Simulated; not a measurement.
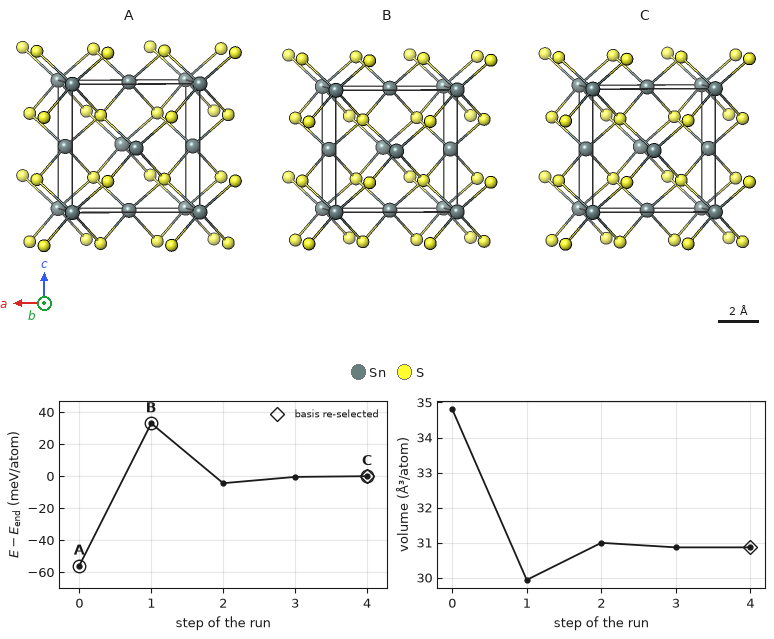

Frames of a relaxation of crystalline SnS (set up in F-43m), marked on the history of the run. Style: ball-and-stick. Shown: the conventional cell (4 times the calculation's cell), from a free direction. Lengths and directions refer to the drawn axes.

The run lets cell and atoms move.

Method: Kohn-Sham DFT of a periodic cell, PBE, built-in PAW.

The input:
```yaml
crystal:
  lattice:
    - [0.0, 3.265142, 3.265142]
    - [3.265142, 0.0, 3.265142]
    - [3.265142, 3.265142, 0.0]
  atoms:
    - { symbol: Sn, position: [0.0, 0.0, 0.0] }
    - { symbol: S, position: [0.25, 0.25, 0.25] }
hamiltonian:
  xc: pbe
  pseudopotentials: { kind: paw }
kpoints:
  mp_grid: { grid: [7, 7, 7] }
scf:
  occupations: { method: fermi_dirac, width: 0.05 }
output:
  forces: true
  stress: true
  eigenvalues: true
relax:
  f_tol: 0.01
  max_steps: 40
  cell: { stress_tol: 0.05, p_target: 5.0 }
```

Launched with:
```bash
dft run input.yaml --threads 2 --pin off --max-ram 5632MiB --backend cpu --events-out ev --progress --plain --runs-dir out
```

> What happens along the run?

The energy rises by 55.9 meV per atom in 3 accepted moves (4 points after the start). With the target pressure of 5 GPa, the enthalpy E + pV changes by −67.2 meV per atom. All forces vanish by symmetry, so only the cell relaxes. Pressure: −0.06 GPa at the start and 4.98 GPa at the end. At 1 point the geometry stayed and the basis and grid were re-selected for the new cell (energy shift of 0.4 meV per atom at most each time). No atom moves by more than 0.005 Å relative to the cell. The drawn cell changes as follows: a = b = c 6.530 → 6.274 Å (−3.9 %); the volume changes by −11.3 %. Some distances before and after: S–Sn 2.828 → 2.717 Å. The space group stays F-43m (No. 216). Energy changes below include the shifts from bases selected anew. From step 0 to 1: volume −14.0 %, energy +88.9 meV per atom. From step 1 to 4: volume +3.1 %, energy −33.0 meV per atom.

Timing: the PBE cell relaxation behind this (2 atoms in its input) took 7.2 s of wall time on 2 threads of Arm Neoverse V1, with a peak memory of 0.34 GiB. The host was shared, so the time is rough. The program was a development build.
